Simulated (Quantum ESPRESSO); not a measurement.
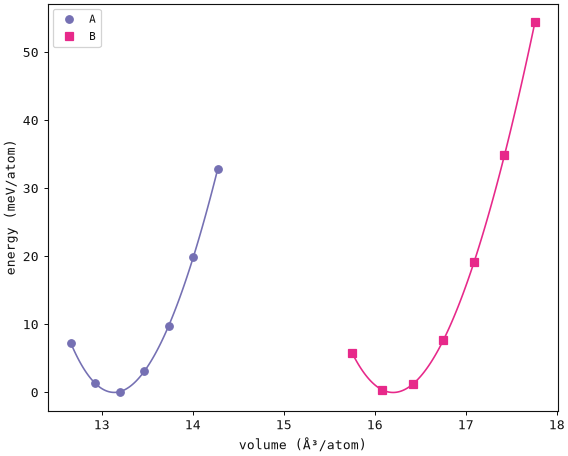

The figure compares two calculations of the energy against volume, each curve from its own zero. The first is for AlCu, space group Pm-3m (No. 221).

The cell holds 2 atoms.

Method: plane-wave DFT, no spin polarisation; energies at scaled volumes of the given cell, shape and fractions fixed, counted from the fit's minimum, third-order Birch-Murnaghan fit (Quantum ESPRESSO 7.5). Level: r2SCAN.

| setting | value |
| --- | --- |
| k mesh | 7×7×7 |
| occupations | Fermi–Dirac |
| smearing width | 0.05 eV |
| potentials | SG15 PBE 1.2 |
| wave cutoff | 1197 eV |
| density cutoff | 4789 eV |

In the second, Cu is replaced by Au on all its sites, which gives AlAu in the same structure. The second calculation uses wave cutoff 1020.427 eV and k mesh 6×6×6.

**Which of A and B is the second calculation, and what did the change do?**

B. The equilibrium volume rises from 13.14 to 16.20 Å³/atom (+23 %) and the bulk modulus rises from 125 to 140 GPa (+12 %).

For AlCu, limits of the calculation: coarse mesh; potentials made for another functional.

For AlAu, limits of the calculation: coarse mesh; potentials made for another functional; spin-orbit coupling left out, heavy elements.

V0 and the bulk modulus come from third-order Birch–Murnaghan fits.

Time and hardware: of two timed runs behind this (r2SCAN equation of state; inputs of 2 atoms), the shorter took 4.4 min of wall time and the longer 29 min, on 2 MPI ranks of AMD EPYC 9R45 (Zen 5) or Intel Xeon Platinum 8259CL (Skylake/Cascade Lake). Launch command: `OMP_NUM_THREADS=1 mpirun -n 2 pw.x -nk 2 -in pw.in > pw.out`. The hosts were shared, so the times are rough.
